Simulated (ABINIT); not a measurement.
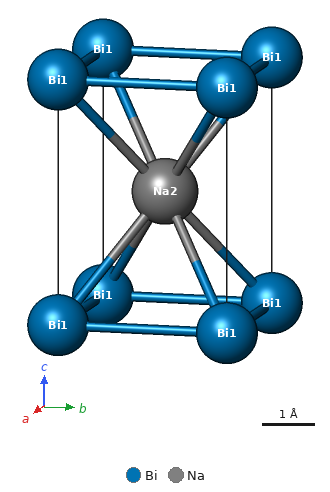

*The structure as given in the input (ball-and-stick view of the cell of the calculation, seen slightly off an axis; atoms are numbered from 1 in the order of the input).*

## Geometry relaxation, with input and output: NaBi (part 1 of 3)

The run: geometry relaxation of NaBi (2 atoms in the cell). Method and program: Kohn-Sham DFT of a periodic cell, PBEsol, JTH PAW PBE v2.0, no spin polarisation (ABINIT 10.8.3).

The structure derives from a Materials Project entry.

### What the program printed
```
.Version 10.8.3 of ABINIT
 Symmetries : space group P4/m m m (#123); Bravais tP (primitive tetrag.)
================================================================================
 Values of the parameters that define the memory need of the present run
     intxc =       0    ionmov =       2      iscf =      17    lmnmax =      18
     lnmax =       6     mgfft =      60  mpssoang =       3    mqgrid =    3521
     natom =       2  nloc_mem =       2    nspden =       1   nspinor =       1
    nsppol =       1      nsym =      16    n1xccc =       1    ntypat =       2
    occopt =       3   xclevel =       2
       mpw =        5816          nfft =       96000          nkpt =          30
 PAW method is used; the additional fine FFT grid is defined by:
   mgfftf=        72    nfftf =    180000
================================================================================
================================================================================

--------------------------------------------------------------------------------
------------- Echo of variables that govern the present computation ------------
--------------------------------------------------------------------------------
 -outvars: echo values of preprocessed input variables --------
            acell      1.8897261259E+00  1.8897261259E+00  1.8897261259E+00 Bohr
              amu      2.08980370E+02  2.29897680E+01
          chkprim           0
      chksymtnons           0
          dilatmx      1.08000000E+00
             ecut      4.00000000E+01 Hartree
           ecutsm      5.00000000E-01 Hartree
           ionmov           2
              ixc     -116133
         kptrlatt        6    0    0      0    6    0      0    0    4
          kptrlen      3.67902360E+01
            natom           2
            nband          16
            ngfft          40      40      60
          ngfftdg          50      50      72
             nkpt          30
            nstep          80
             nsym          16
            ntime          50
           ntypat           2
           occopt           3
          optcell           2
        pawecutdg      6.20000000E+01 Hartree
         pawxcdev           0
           prtden           0
        prtebands           0
           prteig           0
            prtwf           0
            rprim      3.4052036200E+00  0.0000000000E+00  0.0000000000E+00
                       0.0000000000E+00  3.4052036200E+00  0.0000000000E+00
                       0.0000000000E+00  0.0000000000E+00  4.8671386200E+00
          spgroup         123
           tolmxf      2.00000000E-05
           tolsym      1.00000000E-06
           tolvrs      1.00000000E-10
           tsmear      1.83747000E-03 Hartree
            typat      1  2
           useylm           1
           xangst      0.0000000000E+00  0.0000000000E+00  0.0000000000E+00
                       1.7026018100E+00  1.7026018100E+00  2.4335693100E+00
            xcart      0.0000000000E+00  0.0000000000E+00  0.0000000000E+00
                       3.2174511224E+00  3.2174511224E+00  4.5987795043E+00
             xred      0.0000000000E+00  0.0000000000E+00  0.0000000000E+00
                       5.0000000000E-01  5.0000000000E-01  5.0000000000E-01
            znucl       83.00000   11.00000

================================================================================

 chkinp: Checking input parameters for consistency.

================================================================================
== DATASET  1 ==================================================================

--- !DatasetInfo
iteration_state: {dtset: 1, }
dimensions: {natom: 2, nkpt: 30, mband: 16, nsppol: 1, nspinor: 1, nspden: 1, mpw: 5816, }
cutoff_energies: {ecut:  40.0, pawecutdg:  62.0, }
electrons: {nelect:   2.40000000E+01, charge:   0.00000000E+00, occopt:   3.00000000E+00, tsmear:   1.83747000E-03, }
meta: {optdriver: 0, ionmov: 2, optcell: 2, iscf: 17, paral_kgb: 0, }
...

 Real(R)+Recip(G) space primitive vectors, cartesian coordinates (Bohr,Bohr^-1):
 R(1)=  6.4349022  0.0000000  0.0000000  G(1)=  0.1554025  0.0000000  0.0000000
 R(2)=  0.0000000  6.4349022  0.0000000  G(2)=  0.0000000  0.1554025  0.0000000
 R(3)=  0.0000000  0.0000000  9.1975590  G(3)=  0.0000000  0.0000000  0.1087245
 Unit cell volume ucvol=  3.8085222E+02 bohr^3
 Angles (23,13,12)=  9.00000000E+01  9.00000000E+01  9.00000000E+01 degrees

 Coarse grid specifications (used for wave-functions):

 getcut: wavevector=  0.0000  0.0000  0.0000  ngfft=  40  40  60
         ecut(hartree)=     46.656   => boxcut(ratio)=   2.02162

 Fine grid specifications (used for densities):

 getcut: wavevector=  0.0000  0.0000  0.0000  ngfft=  50  50  72
         ecut(hartree)=     72.317   => boxcut(ratio)=   2.02975

--- Pseudopotential description ------------------------------------------------
- pspini: atom type   1  psp file is ./Bi.GGA_PBE-JTH.xml
 Pseudopotential format is: paw10
 basis_size (lnmax)=  6 (lmn_size= 18), orbitals=   0   0   1   1   2   2
 Spheres core radius: rc_sph= 2.41230754
 Shapefunction is BESSEL type: shapef(r,l)=aa(1,l)*jl(q(1,l)*r)+aa(2,l)*jl(q(2,l)*r)
 Radius for shape functions =  2.20555141
 Compensation charge density is not taken into account in XC energy/potential

- pspini: atom type   2  psp file is ./Na.GGA_PBE-JTH.xml
 Pseudopotential format is: paw10
 basis_size (lnmax)=  4 (lmn_size=  8), orbitals=   0   0   1   1
 Spheres core radius: rc_sph= 1.60198715
 Shapefunction is SIN type: shapef(r)=[sin(pi*r/rshp)/(pi*r/rshp)]**2
 Radius for shape functions =  1.40530451
 Compensation charge density is not taken into account in XC energy/potential

   1.10563714E+03                                ecore*ucvol(ha*bohr**3)
--------------------------------------------------------------------------------

================================================================================

=== [ionmov= 2] Broyden-Fletcher-Goldfarb-Shanno method (forces)
================================================================================

--- Iteration: ( 1/50) Internal Cycle: (1/1)
--------------------------------------------------------------------------------

---SELF-CONSISTENT-FIELD CONVERGENCE--------------------------------------------

--- !BeginCycle
iteration_state: {dtset: 1, itime: 1, icycle: 1, }
solver: {iscf: 17, nstep: 80, nline: 4, wfoptalg: 10, }
tolerances: {tolvrs: 1.00E-10, }
...

     iter   Etot(hartree)      deltaE(h)  residm     nres2
 ETOT  1  -112.52959297918    -1.125E+02 5.677E+01 7.886E+01
 ETOT  2  -120.18048106218    -7.651E+00 1.799E+00 4.370E+01
 ETOT  3  -120.22277671847    -4.230E-02 7.002E-01 1.358E+01
 ETOT  4  -120.21839948054     4.377E-03 7.117E-02 5.575E+00
 ETOT  5  -120.21263847652     5.761E-03 5.144E-02 1.620E+00
 ETOT  6  -120.21053406631     2.104E-03 8.070E-03 2.265E-01
 ETOT  7  -120.21021448766     3.196E-04 4.152E-03 8.675E-04
 ETOT  8  -120.21022089416    -6.406E-06 7.120E-04 3.235E-04
 ETOT  9  -120.21022038020     5.140E-07 8.730E-04 8.327E-06
 ETOT 10  -120.21022036709     1.311E-08 8.607E-04 1.587E-06
 ETOT 11  -120.21022036194     5.146E-09 4.638E-04 2.734E-07
 ETOT 12  -120.21022036189     4.994E-11 3.676E-04 2.851E-08
 ETOT 13  -120.21022036193    -3.340E-11 2.038E-04 3.732E-09
 ETOT 14  -120.21022036193     1.364E-12 1.736E-04 2.422E-10
 ETOT 15  -120.21022036193    -1.023E-12 9.818E-05 9.068E-12

 At SCF step   15       nres2   =  9.07E-12 < tolvrs=  1.00E-10 =>converged.

 Cartesian components of stress tensor (hartree/bohr^3)
  sigma(1 1)=  3.62898874E-05  sigma(3 2)=  0.00000000E+00
  sigma(2 2)=  3.62898874E-05  sigma(3 1)=  0.00000000E+00
  sigma(3 3)= -2.81222709E-05  sigma(2 1)=  0.00000000E+00

--- !ResultsGS
iteration_state: {dtset: 1, itime: 1, icycle: 1, }
comment   : Summary of ground state results
lattice_vectors:
- [  6.4349022,   0.0000000,   0.0000000, ]
- [  0.0000000,   6.4349022,   0.0000000, ]
- [  0.0000000,   0.0000000,   9.1975590, ]
lattice_lengths: [   6.43490,    6.43490,    9.19756, ]
lattice_angles: [ 90.000,  90.000,  90.000, ] # degrees, (23, 13, 12)
lattice_volume:   3.8085222E+02
convergence: {deltae: -1.023E-12, res2:  9.068E-12, residm:  9.818E-05, diffor: null, }
etotal    :  -1.20210220E+02
entropy   :   0.00000000E+00
fermie    :   1.61726875E-01
cartesian_stress_tensor: # hartree/bohr^3
- [  3.62898874E-05,   0.00000000E+00,   0.00000000E+00, ]
- [  0.00000000E+00,   3.62898874E-05,   0.00000000E+00, ]
- [  0.00000000E+00,   0.00000000E+00,  -2.81222709E-05, ]
pressure_GPa:  -4.3599E-01
xred      :
- [  0.0000E+00,   0.0000E+00,   0.0000E+00, Bi]
- [  5.0000E-01,   5.0000E-01,   5.0000E-01, Na]
cartesian_forces: # hartree/bohr
- [ -0.00000000E+00,  -0.00000000E+00,  -0.00000000E+00, ]
- [ -0.00000000E+00,  -0.00000000E+00,  -0.00000000E+00, ]
force_length_stats: {min:   0.00000000E+00, max:   0.00000000E+00, mean:   0.00000000E+00, }
...

 Integrated electronic density in atomic spheres:
 ------------------------------------------------
 Atom  Sphere_radius  Integrated_density
    1        2.41231         12.18274716
    2        1.60199          7.62958997

---OUTPUT-----------------------------------------------------------------------

 Cartesian coordinates (xcart) [bohr]
  0.00000000000000E+00  0.00000000000000E+00  0.00000000000000E+00
  3.21745112237488E+00  3.21745112237488E+00  4.59877950431437E+00
 Reduced coordinates (xred)
  0.00000000000000E+00  0.00000000000000E+00  0.00000000000000E+00
  5.00000000000000E-01  5.00000000000000E-01  5.00000000000000E-01
 Cartesian forces (fcart) [Ha/bohr]; max,rms= 0.00000E+00 0.00000E+00 (free atoms)
 -0.00000000000000E+00 -0.00000000000000E+00 -0.00000000000000E+00
 -0.00000000000000E+00 -0.00000000000000E+00 -0.00000000000000E+00
 Gradient of E wrt nuclear positions in reduced coordinates (gred)
  0.00000000000000E+00  0.00000000000000E+00  0.00000000000000E+00
  0.00000000000000E+00  0.00000000000000E+00  0.00000000000000E+00
 Scale of Primitive Cell (acell) [bohr]
  1.88972612590778E+00  1.88972612590778E+00  1.88972612590778E+00
 Real space primitive translations (rprimd) [bohr]
  6.43490224474976E+00  0.00000000000000E+00  0.00000000000000E+00
  0.00000000000000E+00  6.43490224474976E+00  0.00000000000000E+00
  0.00000000000000E+00  0.00000000000000E+00  9.19755900862875E+00
 Unitary Cell Volume (ucvol) [Bohr^3]=  3.80852218985363E+02
 Angles (23,13,12)= [degrees]
  9.00000000000000E+01  9.00000000000000E+01  9.00000000000000E+01
 Lengths [Bohr]
  6.43490224474976E+00  6.43490224474976E+00  9.19755900862875E+00
 Stress tensor in cartesian coordinates (strten) [Ha/bohr^3]
  3.62898873600970E-05  0.00000000000000E+00  0.00000000000000E+00
  0.00000000000000E+00  3.62898873600970E-05  0.00000000000000E+00
  0.00000000000000E+00  0.00000000000000E+00 -2.81222709263658E-05
 Total energy (etotal) [Ha]= -1.20210220361928E+02

--- Iteration: ( 2/50) Internal Cycle: (1/1)
--------------------------------------------------------------------------------

---SELF-CONSISTENT-FIELD CONVERGENCE--------------------------------------------

--- !BeginCycle
iteration_state: {dtset: 1, itime: 2, icycle: 1, }
solver: {iscf: 17, nstep: 80, nline: 4, wfoptalg: 10, }
tolerances: {tolvrs: 1.00E-10, }
...

     iter   Etot(hartree)      deltaE(h)  residm     nres2
 ETOT  1  -120.21030719720    -1.202E+02 2.963E-02 2.297E-02
 ETOT  2  -120.21026383230     4.336E-05 5.583E-05 2.547E-03
 ETOT  3  -120.21025902793     4.804E-06 4.394E-05 2.595E-04
 ETOT  4  -120.21025837830     6.496E-07 4.297E-05 1.613E-05
 ETOT  5  -120.21025842986    -5.155E-08 7.668E-06 4.297E-06
 ETOT  6  -120.21025843196    -2.107E-09 6.251E-06 3.154E-07
 ETOT  7  -120.21025843187     8.868E-11 1.817E-06 4.040E-08
 ETOT  8  -120.21025843181     6.474E-11 2.656E-06 6.427E-09
 ETOT  9  -120.21025843178     2.824E-11 5.817E-07 2.326E-10
 ETOT 10  -120.21025843178    -1.904E-12 1.310E-06 4.566E-11

 At SCF step   10       nres2   =  4.57E-11 < tolvrs=  1.00E-10 =>converged.

 Cartesian components of stress tensor (hartree/bohr^3)
  sigma(1 1)=  3.37028763E-05  sigma(3 2)=  0.00000000E+00
  sigma(2 2)=  3.37028763E-05  sigma(3 1)=  0.00000000E+00
  sigma(3 3)= -2.82572495E-05  sigma(2 1)=  0.00000000E+00

--- !ResultsGS
iteration_state: {dtset: 1, itime: 2, icycle: 1, }
comment   : Summary of ground state results
lattice_vectors:
- [  6.4278966,   0.0000000,   0.0000000, ]
- [  0.0000000,   6.4278966,   0.0000000, ]
- [  0.0000000,   0.0000000,   9.2053187, ]
lattice_lengths: [   6.42790,    6.42790,    9.20532, ]
lattice_angles: [ 90.000,  90.000,  90.000, ] # degrees, (23, 13, 12)
lattice_volume:   3.8034402E+02
convergence: {deltae: -1.904E-12, res2:  4.566E-11, residm:  1.310E-06, diffor: null, }
etotal    :  -1.20210258E+02
entropy   :   0.00000000E+00
fermie    :   1.62325807E-01
cartesian_stress_tensor: # hartree/bohr^3
- [  3.37028763E-05,   0.00000000E+00,   0.00000000E+00, ]
- [  0.00000000E+00,   3.37028763E-05,   0.00000000E+00, ]
- [  0.00000000E+00,   0.00000000E+00,  -2.82572495E-05, ]
pressure_GPa:  -3.8393E-01
xred      :
- [  0.0000E+00,   0.0000E+00,   0.0000E+00, Bi]
- [  5.0000E-01,   5.0000E-01,   5.0000E-01, Na]
cartesian_forces: # hartree/bohr
- [ -0.00000000E+00,  -0.00000000E+00,  -0.00000000E+00, ]
- [ -0.00000000E+00,  -0.00000000E+00,  -0.00000000E+00, ]
force_length_stats: {min:   0.00000000E+00, max:   0.00000000E+00, mean:   0.00000000E+00, }
...

 Integrated electronic density in atomic spheres:
 ------------------------------------------------
 Atom  Sphere_radius  Integrated_density
    1        2.41231         12.17957997
    2        1.60199          7.62751789

---OUTPUT-----------------------------------------------------------------------

 Cartesian coordinates (xcart) [bohr]
  0.00000000000000E+00  0.00000000000000E+00  0.00000000000000E+00
  3.21394829421035E+00  3.21394829421035E+00  4.60265934800890E+00
 Reduced coordinates (xred)
  0.00000000000000E+00  0.00000000000000E+00  0.00000000000000E+00
  5.00000000000000E-01  5.00000000000000E-01  5.00000000000000E-01
 Cartesian forces (fcart) [Ha/bohr]; max,rms= 0.00000E+00 0.00000E+00 (free atoms)
 -0.00000000000000E+00 -0.00000000000000E+00 -0.00000000000000E+00
 -0.00000000000000E+00 -0.00000000000000E+00 -0.00000000000000E+00
 Gradient of E wrt nuclear positions in reduced coordinates (gred)
  0.00000000000000E+00  0.00000000000000E+00  0.00000000000000E+00
  0.00000000000000E+00  0.00000000000000E+00  0.00000000000000E+00
 Scale of Primitive Cell (acell) [bohr]
  6.42789658842070E+00  6.42789658842070E+00  9.20531869601781E+00
 Real space primitive translations (rprimd) [bohr]
  6.42789658842070E+00  0.00000000000000E+00  0.00000000000000E+00
  0.00000000000000E+00  6.42789658842070E+00  0.00000000000000E+00
  0.00000000000000E+00  0.00000000000000E+00  9.20531869601781E+00
 Unitary Cell Volume (ucvol) [Bohr^3]=  3.80344018981627E+02
 Angles (23,13,12)= [degrees]
  9.00000000000000E+01  9.00000000000000E+01  9.00000000000000E+01
 Lengths [Bohr]
  6.42789658842070E+00  6.42789658842070E+00  9.20531869601781E+00
 Stress tensor in cartesian coordinates (strten) [Ha/bohr^3]
  3.37028763033424E-05  0.00000000000000E+00  0.00000000000000E+00
  0.00000000000000E+00  3.37028763033407E-05  0.00000000000000E+00
  0.00000000000000E+00  0.00000000000000E+00 -2.82572495162361E-05
 Total energy (etotal) [Ha]= -1.20210258431784E+02

 Difference of energy with previous step (new-old):
           Absolute (Ha)=-3.80699E-05
           Relative     =-3.16694E-07

--- Iteration: ( 3/50) Internal Cycle: (1/1)
--------------------------------------------------------------------------------

---SELF-CONSISTENT-FIELD CONVERGENCE--------------------------------------------

--- !BeginCycle
iteration_state: {dtset: 1, itime: 3, icycle: 1, }
solver: {iscf: 17, nstep: 80, nline: 4, wfoptalg: 10, }
tolerances: {tolvrs: 1.00E-10, }
...

     iter   Etot(hartree)      deltaE(h)  residm     nres2
 ETOT  1  -120.22422610676    -1.202E+02 1.691E+04 7.212E+00
 ETOT  2  -120.21200943835     1.222E-02 4.362E+00 7.247E-01
 ETOT  3  -120.21072348921     1.286E-03 2.608E+00 6.786E-02
 ETOT  4  -120.21057677200     1.467E-04 3.180E-01 4.105E-03
 ETOT  5  -120.21059131751    -1.455E-05 5.169E-02 9.638E-04
 ETOT  6  -120.21059294881    -1.631E-06 1.521E-03 3.999E-05
 ETOT  7  -120.21059308429    -1.355E-07 4.648E-05 4.483E-06
 ETOT  8  -120.21059308608    -1.794E-09 7.178E-05 5.325E-07
 ETOT  9  -120.21059308601     6.854E-11 1.451E-05 2.930E-08
 ETOT 10  -120.21059308614    -1.254E-10 2.914E-05 6.135E-09
 ETOT 11  -120.21059308613     6.708E-12 6.433E-06 1.382E-10
 ETOT 12  -120.21059308613     2.302E-12 1.344E-05 9.831E-12

 At SCF step   12       nres2   =  9.83E-12 < tolvrs=  1.00E-10 =>converged.
```

Command: `abinit run.abi > log 2>&1`.
